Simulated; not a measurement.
Single-point calculation, with input and output: IrO2

IrO2 (Pa-3, 12 atoms in the cell), computed with DFT, PBEsol, plane waves, PAW, spin-polarised.

The structure derives from a Materials Project entry. Figures and captions count atoms from 1; the log counts them from 0 in places.

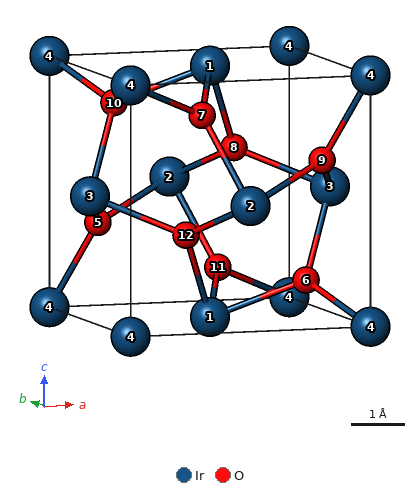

*The input geometry (ball-and-stick view of the cell of the calculation, seen slightly off an axis; atoms are numbered from 1 in the order of the input). An atom can appear more than once, as a periodic image.*

Near neighbours in the periodic cell (some may lie outside the picture): Ir has 6 O at 1.99 Å; O has 3 Ir at 1.99 Å.

**Input**
```yaml
crystal:
  lattice:
    - [4.8626811261, 0.0, 0.0]
    - [0.0, 4.8626811261, 0.0]
    - [0.0, 0.0, 4.8626811261]
  atoms:
    - { symbol: Ir, position: [0.5, 0.5, 0.0], spin: -0.17 }
    - { symbol: Ir, position: [0.5, 0.0, 0.5], spin: -0.17 }
    - { symbol: Ir, position: [0.0, 0.5, 0.5], spin: -0.17 }
    - { symbol: Ir, position: [0.0, 0.0, 0.0], spin: -0.17 }
    - { symbol: O, position: [0.1507780844, 0.8492219156, 0.3492219156], spin: -0.08 }
    - { symbol: O, position: [0.8492219156, 0.3492219156, 0.1507780844], spin: -0.08 }
    - { symbol: O, position: [0.3492219156, 0.1507780844, 0.8492219156], spin: -0.08 }
    - { symbol: O, position: [0.6507780844, 0.6507780844, 0.6507780844], spin: -0.08 }
    - { symbol: O, position: [0.8492219156, 0.1507780844, 0.6507780844], spin: -0.08 }
    - { symbol: O, position: [0.1507780844, 0.6507780844, 0.8492219156], spin: -0.08 }
    - { symbol: O, position: [0.6507780844, 0.8492219156, 0.1507780844], spin: -0.08 }
    - { symbol: O, position: [0.3492219156, 0.3492219156, 0.3492219156], spin: -0.08 }
basis:
  ecutwfc: 420
kpoints:
  mp_grid: { grid: [8, 8, 8] }
hamiltonian:
  xc: pbesol
scf:
  occupations: { method: gaussian, width: 0.1 }
  n_extra_bands: 16
output:
  forces: true
  eigenvalues: true
  stress: true
magnetization:
  spin_polarized: true
```

Launched with:
```bash
dft run input.yaml --threads 4 --pin off --max-ram 9216MiB --backend cpu --events-out ev --progress --plain --runs-dir out
```

**Output**
```
scf.n_extra_bands = 16 over 58 filled bands (N_el = 116.0): the run solves 74 bands
Engine: dft, x86_64-unknown-linux-gnu
Pseudopotentials: kind: paw
Pseudopotential: Ir, paw, valence charge 17, recommended cutoff 420 eV (normal), Ir.paw
Pseudopotential: O, paw, valence charge 6, recommended cutoff 420 eV (normal), O.paw
Functional definition: PBEsol
  exchange = pbesol_x
  correlation = pbesol_c
Crystal: 12 atoms, lattice volume = 114.981 Å³
Basis set: ecut = 420 eV, 2301 PW (Γ), exchange–correlation on 72×72×72 points (8 copies of the dense FFT grid, shifted against one another)
Bands: 74, of which v1, the nominal top of the filled ones, is band 58 counted from 1 (57 counted from 0)
Symmetry: 24 space group operations
Space group: Pa-3 (ITA 205), of the structure as read, at distance tolerance 4.9e-5 Å
Magnetic group: BNS 205.33 (UNI 1535), of the structure as read, at distance tolerance 4.9e-5 Å
k-points: 45 of 512
Non-local potential: Ir, projectors of the file, l = 0: 3, l = 1: 2, l = 2: 2, l = 3: 1
Non-local potential: O, projectors of the file, l = 0: 2, l = 1: 2, l = 2: 1
PAW form: soft (Blöchl's): semilocal exchange-correlation on the pseudo side does not see the compensation charge
PAW frozen core: Ir, regenerated for the run's functional, and the local potential with it (the file was generated under x = pbe(κ = 0.804, μ = 0.2195149727645171), c = pbe(β = 0.06672455060314922))
PAW frozen core: O, regenerated for the run's functional, and the local potential with it (the file was generated under x = pbe(κ = 0.804, μ = 0.2195149727645171), c = pbe(β = 0.06672455060314922))
PAW one-centre angular grid: Ir, 590 points (default); XC on 64 Gauss nodes
PAW one-centre angular grid: O, 110 points (default); XC on 64 Gauss nodes
Initial density: superposition of atomic densities (chi_scale 0.1, normalization cell, long waves kept (reshape's long-wave potential 0.00 eV rms))
Starting moments: Σ|m| = 1.32 μB on 12 of 12 sites
Initial wavefunctions: pseudopotential atomic-orbital guess
Functional: x = pbesol(κ = 0.804, μ = 0.12345679012345678), c = pbesol(β = 0.046)
SCF iter   1: F=—  HF=-51660.359385 eV  |F-HF|=—  |Δ(HF+E_count)|=         —  Δρ=5.69e-2 (↑5.59e-2 ↓5.69e-2)  dr2=9.52e0  dr2_m=4.69e-2  M=-0.305 μB ∫|m|=0.307 μB  β_m=0.30  ethr=3.10e-3  ⟨swp⟩=5.3  Hψ=22576  notcnv=0  defer=166
Mixer restart at iter 1: flushing history
preconditioner: auto → Kerker (q_TF=auto, 2.732 Å⁻¹)  [metal: Δε(μ)=0.004 eV  Ē_g=12.592 eV  σ=0.100 eV  W_gap=0.02  n_scr=32 (ndim 8)  ℏωp=31.7 eV  f_vac=0.000  D(μ)=10.19/eV (n_scr^D=122)]
spin=Collinear: Kerker preconditioning applied to the charge; magnetization (m = ρ↑ − ρ↓) channel mixes plain (no charge-response kernel on spin).
SCF iter   2: F=—  HF=-51663.314577 eV  |F-HF|=—  |Δ(HF+E_count)|=    2.96e0  Δρ=3.55e-2 (↑3.55e-2 ↓3.55e-2)  dr2=3.03e0  dr2_m=2.47e-2  M=-0.280 μB ∫|m|=0.282 μB  β_m=0.48  ethr=3.10e-3  ⟨swp⟩=2.0  Hψ=8601  notcnv=0  defer=570
SCF iter   3: F=—  HF=-51669.977825 eV  |F-HF|=—  |Δ(HF+E_count)|=    6.66e0  Δρ=1.53e-2 (↑1.53e-2 ↓1.38e-2)  dr2=4.66e-1  dr2_m=4.25e-3  M=-0.188 μB ∫|m|=0.191 μB  β_m=0.74  ethr=2.61e-3  ⟨swp⟩=2.0  Hψ=8474  notcnv=0  defer=570
SCF iter   4: F=—  HF=-51672.077091 eV  |F-HF|=—  |Δ(HF+E_count)|=    2.10e0  Δρ=4.97e-3 (↑4.97e-3 ↓4.71e-3)  dr2=7.19e-2  dr2_m=5.15e-4  M=-0.093 μB ∫|m|=0.096 μB  β_m=0.87  ethr=4.02e-4  ⟨swp⟩=2.0  Hψ=12363  notcnv=0  defer=543
SCF iter   5: F=—  HF=-51672.162924 eV  |F-HF|=—  |Δ(HF+E_count)|=   8.58e-2  Δρ=6.46e-4 (↑6.46e-4 ↓6.00e-4)  dr2=1.14e-3  dr2_m=4.67e-5  M=-0.039 μB ∫|m|=0.040 μB  β_m=0.94  ethr=6.20e-5  ⟨swp⟩=2.0  Hψ=11177  notcnv=0  defer=543
SCF iter   6: F=—  HF=-51672.165157 eV  |F-HF|=—  |Δ(HF+E_count)|=   2.23e-3  Δρ=4.17e-4 (↑3.89e-4 ↓4.17e-4)  dr2=6.23e-4  dr2_m=1.88e-5  M=-0.026 μB ∫|m|=0.027 μB  β_m=0.97  ethr=9.87e-7  ⟨swp⟩=3.0  Hψ=12790  notcnv=0  defer=543
SCF iter   7: F=—  HF=-51672.165487 eV  |F-HF|=—  |Δ(HF+E_count)|=   3.30e-4  Δρ=1.14e-4 (↑1.14e-4 ↓9.19e-5)  dr2=7.43e-6  dr2_m=9.77e-6  M=-0.015 μB ∫|m|=0.015 μB  β_m=0.98  ethr=5.37e-7  ⟨swp⟩=2.0  Hψ=9928  notcnv=0  defer=543
SCF iter   8: F=—  HF=-51672.165494 eV  |F-HF|=—  |Δ(HF+E_count)|=   6.56e-6  Δρ=3.85e-5 (↑3.85e-5 ↓3.81e-5)  dr2=5.26e-7  dr2_m=1.37e-6  M=-0.006 μB ∫|m|=0.006 μB  β_m=0.99  ethr=6.41e-9  ⟨swp⟩=2.0  Hψ=11584  notcnv=0  defer=543
SCF iter   9: F=—  HF=-51672.165494 eV  |F-HF|=—  |Δ(HF+E_count)|=   5.15e-7  Δρ=1.31e-5 (↑1.21e-5 ↓1.31e-5)  dr2=3.61e-8  dr2_m=1.56e-7  M=-0.002 μB ∫|m|=0.002 μB  β_m=1.00  ethr=4.53e-10  ⟨swp⟩=2.0  Hψ=11468  notcnv=0  defer=543
SCF iter  10: F=—  HF=-51672.165494 eV  |F-HF|=—  |Δ(HF+E_count)|=   3.38e-8  Δρ=1.41e-6 (↑1.41e-6 ↓1.34e-6)  dr2=9.04e-9  dr2_m=2.40e-11  M=-0.000 μB ∫|m|=0.000 μB  β_m=1.00  ethr=3.11e-11  ⟨swp⟩=2.0  Hψ=11960  notcnv=0  defer=543
SCF iter  11: F=-51672.165494 eV  HF=-51672.165494 eV  |F-HF|=7.28e-12  |Δ(HF+E_count)|=   1.59e-9  Δρ=2.86e-7 (↑2.86e-7 ↓2.51e-7)  dr2=2.36e-10  dr2_m=1.67e-11  M=-0.000 μB ∫|m|=0.000 μB  ethr=7.79e-12  ⟨swp⟩=6.9  Hψ=21867  notcnv=0
SCF 1 converged in 11 iterations: F = -51672.165494 eV  dr2 = 2.36e-10
  greatest PAW one-centre occupation: 1.000 electrons in one spin orbital (limit 2), on the Ir atom at site 3 (counted from 0), in its partial waves of l = 0
```

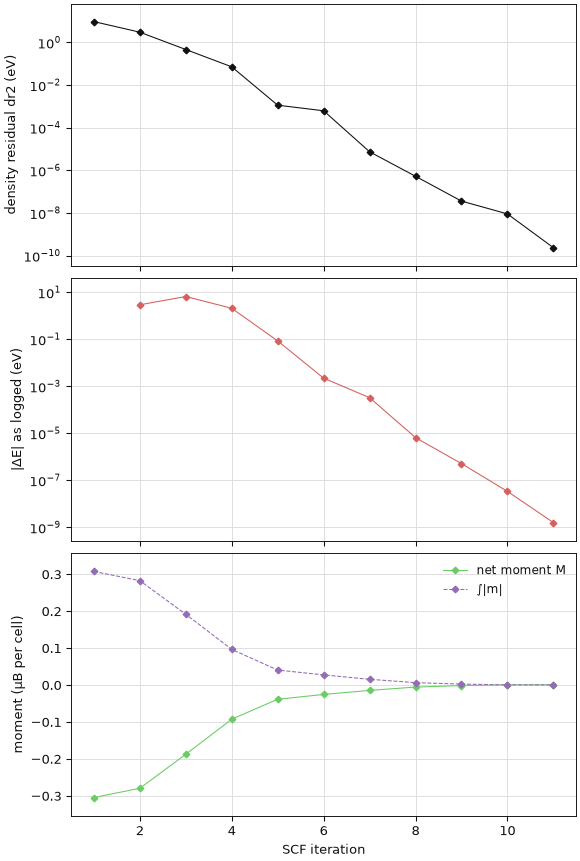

*Convergence of the self-consistent field: density residual dr2, size of the energy change and magnetic moment against the SCF iteration.*

The residual falls at every step. The net moment goes from −0.3 to 0.0 μB per cell, and ∫|m| falls to zero.

```
WARN: the starting moments were not kept: the SCF closed with an absolute magnetisation of 6.0e-5 μB, where they sum to 1.32 μB in size (12 sites). That is at most 0.1 of that sum. Measured as dr2_m measures the in/out step, that magnetisation stands 3.6e-10 eV from none, at or under the dr2_threshold of 1.0e-7 eV: it is no larger than a step whose dr2_m would equal this threshold. The system may hold no moment; this SCF shows only that its start led to no more than that. To try another start: raise the starting moments (crystal.atoms[].spin, magnetization.per_species, magnetization.initial_magnetization, or on a non-collinear deck that types none of these the spinor_matrix: blocks that start its atoms; where the total moment is fixed, keep their sum and leave initial_magnetization as it is; typed ones take the place of any that the run laid by itself, positive ones on a crystal's lanthanoids without a Hubbard term where scf.initial_density.shell_occupations: [] is typed) or, if the notice of its spin-set hold's release reads "site moments contracting" or "site moments show no strong build", lengthen the hold (scf.mixing.spin_hold: { on: { confirm: 4 } }). Each may lead to a state that holds a moment. A second SCF, from the converged charge density, with the starting moments and any scf.initial_density.shell_occupations laid on it anew, would have followed, and was not run: the deck does not ask for one (magnetization.retry_lost_moments is false, the default). To let it run, set magnetization.retry_lost_moments: true and run the deck again, where that key's refused combinations let it; where memory then withholds it, that run's warning says so.
SCF converged after 11 iterations
Magnetization: -0.0001 μB (58.0000 up, 58.0000 down)
Absolute magnetization: 0.0001 μB (∫|ρ↑−ρ↓|, with the PAW one-centre terms)
Spin contamination: 0.0000 ħ² per cell (⟨S²⟩ above its minimum at these occupations)
Per-site moments (μB) at R_I (Å): [(-6.34011904116611e-6, 0.8207456906845411), (-6.340119041051413e-6, 0.8207456906845411), (-6.340119041153215e-6, 0.8207456906845411), (-6.3401190409708456e-6, 0.8207456906845411), (-2.8972728646087173e-6, 0.8207456906845411), (-2.8972728643613278e-6, 0.8207456906845411), (-2.8972728643485693e-6, 0.8207456906845411), (-2.89727286464294e-6, 0.8207456906845411), (-2.8972728644928483e-6, 0.8207456906845411), (-2.897272864392445e-6, 0.8207456906845411), (-2.8972728644729053e-6, 0.8207456906845411), (-2.8972728644727515e-6, 0.8207456906845411)]
Free energy (F): -51672.165494 eV
Harris-Foulkes:  -51672.165494 eV  (|F-HF|=7.28e-12)
Internal energy: -51672.112416 eV  (E = F + TS)
E sigma→0 (E₀):  -51672.138955 eV
Entropy (-TS):   -0.053078 eV (-4.423 meV/atom)
Fermi energy:    16.568911 eV
--- Per-component energies (eV) ---
  E_band       = -673.076352
  E_kinetic    = 3882.163115
  E_local      = -7572.536424  (includes V_loc(G=0)·N_el)
  E_nonlocal   = 692.826582
  E_hartree    = 2739.177767
  E_xc         = -1638.768942
  E_vxc        = -1933.880617  (∫ρ·V_xc dr)
  E_paw        = -37571.696828  (= ΣΔE_a)
  E_vpaw       = -1220.024822  (= ΣTr[D̂ρ^β])
  E_aug_tail   = 0.020256  (compensation charges beyond the density's cutoff)
  E_ewald      = -12204.641385
  E_core_change = 1.343442  (= ΣΔE_core)
  E_smearing   = -0.053078  (= −TS)
  E_closure    = 0.000000  (closes the sum)
  Σ components = -51672.165494   (vs F -51672.165494, Δ=0.00e0)
--- Forces (eV/Å), atoms counted from 1 ---
  atom   1  Ir    -0.00000000    -0.00000000    -0.00000000
  atom   2  Ir     0.00000000    -0.00000000    -0.00000000
  atom   3  Ir     0.00000000    -0.00000000    -0.00000000
  atom   4  Ir     0.00000000    -0.00000000     0.00000000
  atom   5  O     -0.00009325     0.00009325     0.00009325
  atom   6  O      0.00009325     0.00009325    -0.00009325
  atom   7  O      0.00009325    -0.00009325     0.00009325
  atom   8  O     -0.00009325    -0.00009325    -0.00009325
  atom   9  O      0.00009325    -0.00009325    -0.00009325
  atom  10  O     -0.00009325    -0.00009325     0.00009325
  atom  11  O     -0.00009325     0.00009325    -0.00009325
  atom  12  O      0.00009325     0.00009325     0.00009325
  max |Σ_I F_I| component: 3.47e-18 eV/Å
--- Stress (GPa, compression-positive) ---
        0.000493      -0.000000       0.000000
       -0.000000       0.000493       0.000000
        0.000000       0.000000       0.000493
  P = ⅓ Tr σ = 0.0005 GPa (0.005 kbar)
--- Band table (eV; the first three rows and the last of 90) ---
  k-point 0 ↑: bands = ["-76.7580", "-76.7553", "-76.7553", "-76.7553", "-33.7814", "-33.7814", "-33.7814", "-33.7420", "-33.7420", "-33.7295", "-33.7295", "-33.7295", "-33.3587", "-33.3460", "-33.3460", "-33.3460", "-4.9830", "-3.4397", "-3.4397", "-3.4397", "-2.5887", "-2.5887", "-2.5887", "-1.7126", "7.2355", "7.2355", "7.2355", "7.6676", "7.6676", "7.6676", "8.6840", "8.6840", "10.1182", "10.1182", "10.1182", "10.7051", "10.7051", "10.7051", "10.7097", "10.7097", "12.7017", "12.7582", "12.7582", "12.7582", "13.2749", "13.9475", "13.9475", "13.9475", "14.2245", "14.2245", "14.2751", "14.2751", "14.2751", "14.6065", "14.6065", "14.6065", "15.2568", "16.7420", "16.7420", "16.7420", "17.8235", "17.8235", "17.8235", "21.0304", "21.0304", "21.1041", "21.3256", "21.3256", "21.3256", "26.5551", "26.5551", "26.5551", "27.4438", "27.4438"]
  k-point 1 ↑: bands = ["-76.7579", "-76.7554", "-76.7553", "-76.7553", "-33.7799", "-33.7799", "-33.7797", "-33.7435", "-33.7415", "-33.7310", "-33.7308", "-33.7299", "-33.3583", "-33.3466", "-33.3463", "-33.3462", "-4.9187", "-3.4529", "-3.4141", "-3.3968", "-2.6553", "-2.6087", "-2.6078", "-1.7852", "7.3058", "7.3247", "7.3762", "7.7285", "7.7452", "7.7748", "8.6391", "8.7105", "9.7009", "9.8531", "10.1450", "10.1625", "10.5418", "11.0027", "11.0689", "11.2137", "12.3390", "12.5312", "12.5543", "12.5680", "13.1761", "13.6942", "13.9107", "14.0881", "14.2330", "14.2409", "14.2759", "14.2830", "14.6120", "14.6693", "14.8482", "14.9420", "15.2884", "16.7112", "16.7177", "16.7801", "17.8461", "17.9183", "17.9294", "20.8485", "20.9754", "21.1928", "21.2149", "21.2464", "21.3473", "26.2450", "26.4580", "26.7166", "27.2628", "27.4150"]
  k-point 2 ↑: bands = ["-76.7576", "-76.7557", "-76.7553", "-76.7553", "-33.7758", "-33.7755", "-33.7754", "-33.7477", "-33.7401", "-33.7349", "-33.7345", "-33.7313", "-33.3572", "-33.3482", "-33.3469", "-33.3468", "-4.7325", "-3.5324", "-3.3429", "-3.2826", "-2.7901", "-2.6644", "-2.6512", "-1.9818", "7.4600", "7.5845", "7.6307", "7.9024", "8.1140", "8.1374", "8.5029", "8.7835", "9.1150", "9.5025", "9.6121", "10.0590", "10.2535", "11.3153", "11.3267", "11.6571", "11.7111", "11.9178", "12.2202", "12.4441", "12.7194", "13.5288", "13.7400", "13.9461", "14.4096", "14.5464", "14.6145", "14.6489", "14.6877", "14.8574", "15.1485", "15.3615", "15.4937", "16.5940", "16.6065", "16.7481", "18.0237", "18.2252", "18.2832", "20.3607", "20.8249", "20.8421", "20.8988", "21.0465", "22.0012", "25.6080", "26.2628", "26.8454", "26.9844", "27.3351"]
  k-point 44 ↓: bands = ["-76.7560", "-76.7560", "-76.7560", "-76.7560", "-33.7781", "-33.7781", "-33.7781", "-33.7781", "-33.7272", "-33.7272", "-33.7272", "-33.7272", "-33.3488", "-33.3488", "-33.3488", "-33.3488", "-3.5077", "-3.5077", "-3.5077", "-3.5077", "-2.7883", "-2.7883", "-2.7883", "-2.7883", "7.4376", "7.4376", "7.4376", "7.4376", "8.1676", "8.1676", "8.1676", "8.1676", "10.8864", "10.8864", "10.8864", "10.8864", "11.7299", "11.7299", "11.7299", "11.7299", "11.7667", "11.7667", "11.7667", "11.7667", "12.6205", "12.6205", "12.6205", "12.6205", "13.5064", "13.5064", "13.5064", "13.5064", "14.5883", "14.5883", "14.5883", "14.5883", "17.2231", "17.2231", "17.2231", "17.2231", "18.3312", "18.3312", "18.3312", "18.3312", "21.1591", "21.1591", "21.1591", "21.1591", "26.0642", "26.0642", "26.0642", "26.0642", "26.4551", "26.4551"]
```

**Results in brief**

| quantity | value |
| --- | --- |
| outcome | converged |
| space group (tolerance 0.01 Å) | Pa-3 (205) |
| electrons treated | 116 |
| free energy | −51672.1655 eV |
| Fermi energy | 16.569 eV |
| gap on the k-point mesh | none (metallic) |
| net moment of the cell | 0.00 μB |
| integrated absolute moment | 0.00 μB |
| pressure | 0.00 GPa |
| largest force (length of the vector) | under 0.001 eV/Å |
| hardware | 4 threads of Intel Xeon @ 2.50GHz (Skylake/Cascade Lake), 189 GiB of memory available, shared host |
| wall time | 35 s (CPU time 2 min) |
| peak memory | 0.92 GiB |

**Remarks**

Settings chosen away from the usual ones: scf.n_extra_bands set to 16. Warnings of the run: some starting moments were not kept. Spin–orbit coupling is left out, which matters for Ir.
